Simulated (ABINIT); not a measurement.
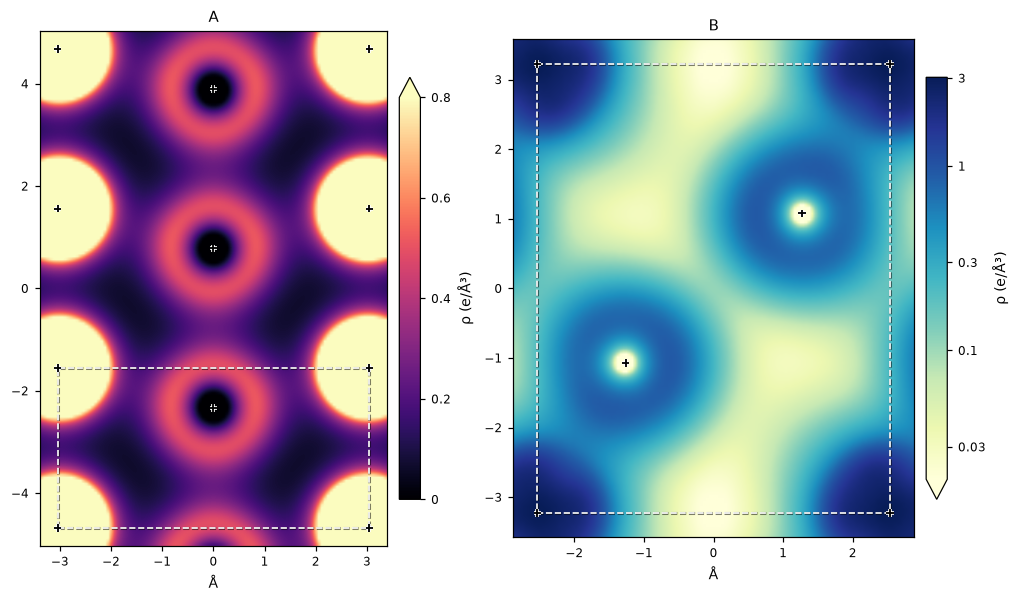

The valence pseudo-density of 2 systems, each on a plane through atoms (crosses mark nuclei in the plane).

All numbers below come from ABINIT 10.8.3, Kohn-Sham DFT of a periodic cell, SCAN, JTH PAW PBE v2.0.

System 1: PtSe₂, the (110) plane of the conventional cell. Space group P-3m1; computed pressure about 3 GPa in this cell.

```cif
data_structure
_symmetry_space_group_name_H-M 'P 1'
_symmetry_Int_Tables_number 1
_cell_length_a 3.7240
_cell_length_b 3.7240
_cell_length_c 5.0620
_cell_angle_alpha 90.000
_cell_angle_beta 90.000
_cell_angle_gamma 120.000
_cell_volume 60.80
loop_
_atom_site_label
_atom_site_type_symbol
_atom_site_fract_x
_atom_site_fract_y
_atom_site_fract_z
_atom_site_occupancy
Pt1 Pt 0.00000 0.00000 0.00000 1
Se1 Se 0.66667 0.33333 0.75000 1
Se2 Se 0.33333 0.66667 0.25000 1
```

System 2: HgTe, the (010) plane of the conventional cell. Space group I-4m2; a cell that goes back to a database of computed crystals (as listed there, or changed since), not necessarily the ambient phase; computed pressure about −3 GPa in this cell.

```
Hg Te
1.0
     6.09121    0.00000    0.00000
     0.00000   -6.09121    0.00000
     0.00000    0.00000   -3.11882
Hg Te
2 2
Direct
  0.00000 0.50000 0.75000
  0.50000 0.00000 0.25000
  0.50000 0.50000 0.50000
  0.00000 0.00000 0.00000
```

**Which map belongs to which system?**

Panel A is system 2, HgTe: the plane holds Hg and Te. Te–Te (3.12 Å): ρ is about 0.25 e/Å³ halfway. Panel B is system 1, PtSe₂: the plane holds Pt and Se. Pt–Se (2.49 Å): the density is about 0.58 e/Å³ at the midpoint.

Wall-clock times: SCAN single point (3 atoms), 2.6 min on one thread of Arm Neoverse V1; SCAN band structure (2 atoms), 10 min on one thread of AMD EPYC 9R14 (Zen 4). Launch command: `abinit run.abi > log 2>&1`. Each time covers all that its run computed. The hosts were shared, so the times are rough.
